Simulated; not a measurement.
## Electronic structure of Ta2N in real space

```
Ta N
1.0
     3.07330    0.00000    0.00000
    -1.53665    2.66155    0.00000
     0.00000    0.00000    4.89543
Ta N
2 1
Direct
  0.66667 0.33333 0.74297
  0.33333 0.66667 0.25703
  0.00000 0.00000 0.00000
```

Space group P-3m1; a cell that goes back to a database of computed crystals (as listed there, or changed since), not necessarily the ambient phase; computed without spin polarisation.

These are results of DFT r2SCAN, scalar-relativistic, plane waves, PAW, not measurements.

The density is the valence pseudo-density of a PAW calculation; it isn't the true density close to the nuclei.

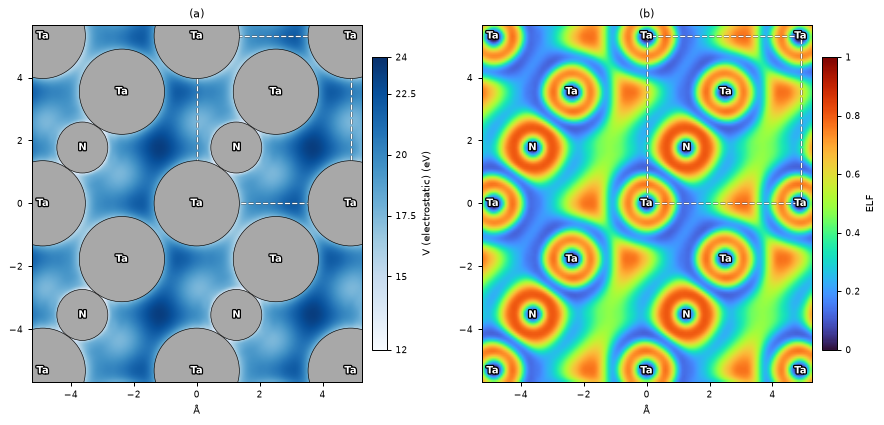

Figure 1. (a) electrostatic potential energy of an electron; (b) electron localisation function on the (110) plane of the conventional cell. Grey discs cover the atomic cores in the potential map.

Question: What do the fields say about this system?

Answer: Atoms in the plane: Ta and N.
Ta–N (2.18 Å): the ELF peaks at about 0.80 in the valence shell of N, 0.6 Å from its nucleus, and drops to about 0.15 between the two atoms; no localised pair shows between them.
Ta–Ta (2.97 Å): the ELF is about 0.35 at the midpoint.
Ta–Ta (3.08 Å): the ELF is about 0.20 at the midpoint (no shared electron pair shows on this line).
The ELF has a maximum of about 0.75 in the space between the atoms, 1.8 Å from four Ta atoms, on no atom or two-centre bond.
The features right at Ta lie inside the PAW spheres, where the map follows smoothed inner orbitals and isn't to be read closely.
Outside the cores the potential energy rises away from the atoms and is highest about 2.1 Å from the nearest atoms; its zero is arbitrary.

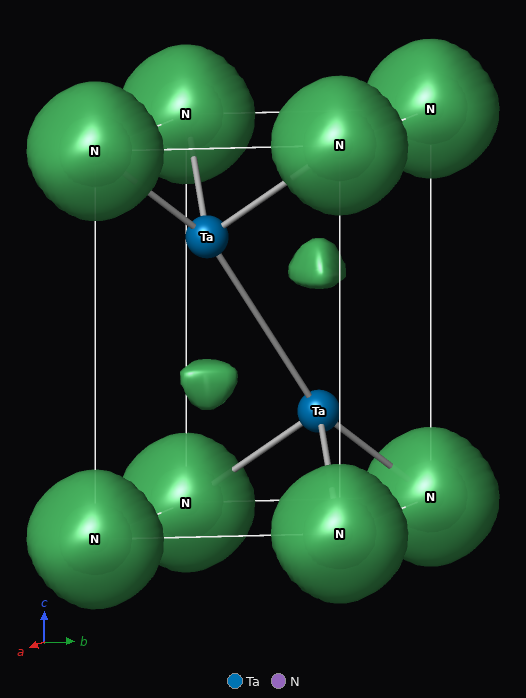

Figure 2. Isosurface of the ELF at 0.7 (green), seen slightly off an axis. Core shells and regions of very low density are left out. Sticks mark near contacts.

Question: Describe the localisation domains.

Answer: The surface consists of one region wrapped around N (its valence shell) and two pockets between the atoms, centred on no nucleus (multi-centre or interstitial), counted in one cell of 3 atoms. Regions shared between cells count once.

Question: Does the calculation give a band gap?

Answer: It has no gap at the Fermi level in this calculation; for some compounds with open d or f shells that is a failure of the functional, or of the magnetic order tried, and not a property.

The r2SCAN single point behind this (3 atoms in its input) took 83 s of wall time on one thread of Intel Xeon at 2.5 GHz (Skylake/Cascade Lake), with a peak memory of 0.67 GiB. Launch command: `dft run input.yaml --threads 1 --pin off --max-ram 2560MiB --backend cpu --events-out ev --progress --plain --runs-dir out`. The host was shared, so the time is rough. The program was a development build.
